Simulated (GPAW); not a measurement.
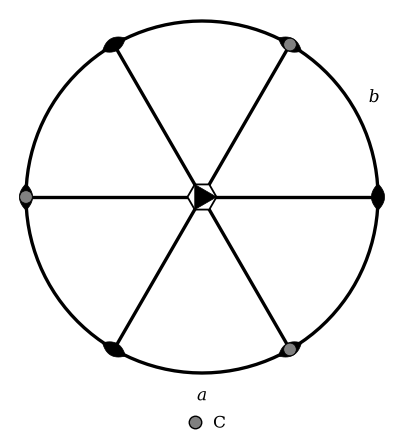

Directions from one carbon atom at (2/3, 1/3, 0) to its bonded neighbours, in stereographic projection down c (filled: above the plane of the page or in it, open: below). Crystal: C, a cell listed in the Materials Project, as set up for an electronic-structure calculation. Geometry calculated from the standardised cell; symmetry tolerance 0.002 Å.

Neighbours are counted up to 1.76 Å for C. The symmetry elements of the site are drawn in: heavy lines are mirror planes (a heavy rim: a mirror in the plane of the page); lens, triangle, square and hexagon are 2-, 3-, 4- and 6-fold axes, a lens in an open square is −4, a triangle in an open hexagon −6; thin dashed diameters join the ends of axes that lie in the page; a small open circle marks inversion.

```cif
data_structure
_symmetry_space_group_name_H-M 'P 1'
_symmetry_Int_Tables_number 1
_cell_length_a 2.4562
_cell_length_b 2.4562
_cell_length_c 8.5238
_cell_angle_alpha 90.000
_cell_angle_beta 90.000
_cell_angle_gamma 120.000
_cell_volume 44.53
loop_
_atom_site_label
_atom_site_type_symbol
_atom_site_fract_x
_atom_site_fract_y
_atom_site_fract_z
_atom_site_occupancy
C1 C 0.66667 0.33333 0.00000 1
C2 C 0.33333 0.66667 0.00000 1
```

### How many neighbours are there, and at what angles?

3: 3 C at 1.42 Å. Angles between bonds: 120° (3×).

### What is the site's symmetry in the crystal?

Point group -6m2 (D3h), order 12: one −6 axis, three twofold axes, four mirror planes. In P6/mmm (No. 191) this is Wyckoff position 2c.

Run time: the PBE single point behind this (2 atoms in its input) took 14 s (wall time) on one thread of Arm Neoverse V2. The host was shared, so the time is rough.
